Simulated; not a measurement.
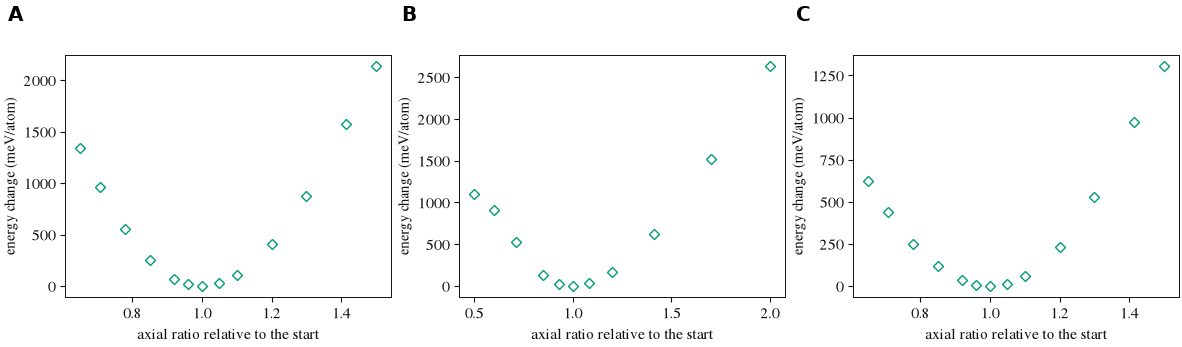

Each panel shows the energy change against relative axial ratio for one of these solids: C, Fd-3m (No. 227), 5.7 Å³/atom, path tetragonal; ScAl₃, Pm-3m (No. 221), 17.3 Å³/atom, path trigonal; SiC, F-43m (No. 216), 10.5 Å³/atom, path tetragonal.

Calculation: deformation of a crystal at fixed volume, lengths along the axis scaled against those across it, fractional coordinates fixed, by plane-wave density functional theory with PAW datasets, free energies less that of the undisturbed cell, pressure positive in compression; scalar-relativistic. Level: PBE, no spin polarisation.

Match the panels to the solids.

A is C (energy change from 0 meV/atom to 2134 meV/atom); B is ScAl₃ (energy change from 0 meV/atom to 2628 meV/atom); C is SiC (energy change from 0 meV/atom to 1304 meV/atom).

For C, limits of the calculation: gap closes along the scan on a mesh chosen for the insulator.

For ScAl₃, limits of the calculation: no spin polarisation, a magnetic state may lie lower.

For SiC, limits of the calculation: gap closes along the scan on a mesh chosen for the insulator.

Time and hardware: 37 of the runs behind this (PBE single point; inputs of 2 to 4 atoms) took 0.51 to 14 s of wall time each (median 2.6 s), on one thread of Arm Neoverse V2. Launch command: `dft run input.yaml --threads 1 --pin off --max-ram 2560MiB --backend cpu --events-out ev --progress --plain --runs-dir out`. The hosts were shared, and the program was a development build.
